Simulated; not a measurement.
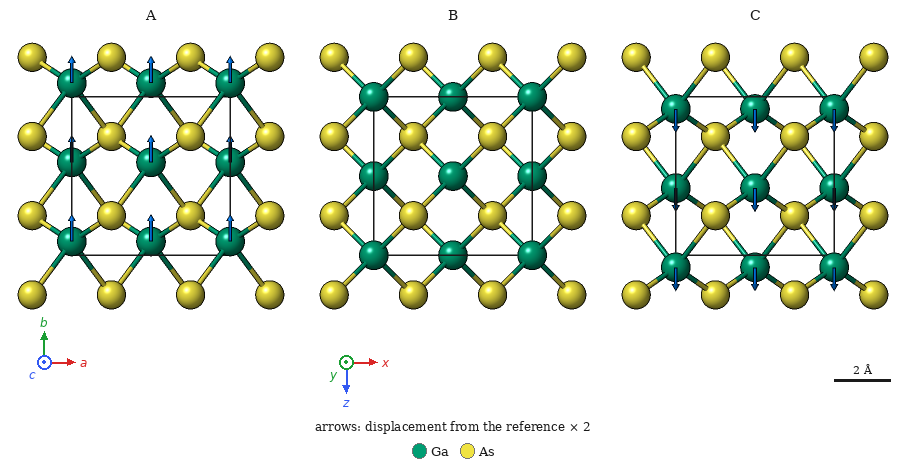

Frames of a one-coordinate scan of crystalline GaAs (F-43m). A ball-and-stick model of the conventional cell (4 times the calculation's cell), seen along the c axis. Blue arrows: displacements from the reference. Lengths and directions refer to the drawn axes.

Level of theory: DFT PBE, scalar-relativistic, plane waves, PAW. Set-up: plane-wave cutoff 420 eV; k-point mesh 10 × 10 × 10; occupations gaussian; smearing width 0.03 eV; no spin polarisation. Energies (free energies at the smearing named) are counted from the relaxed crystal.

Q: Which coordinate changes from frame to frame?

A: The whole Ga sublattice is shifted rigidly, along Cartesian [0 0 1], all else fixed. In the frames the displacement is −0.50 Å (A), 0.00 Å (B), 0.4375 Å (C). Their energies are 947 meV/cell, 0 meV/cell, 744 meV/cell.

Timing: 9 of the runs behind this (PBE single point; inputs of 2 atoms) needed 2.8 to 12 s of wall time each (median 9.1 s), on one thread of Intel Xeon Platinum 8375C (Ice Lake). The hosts were shared with other jobs. The program was a development build.
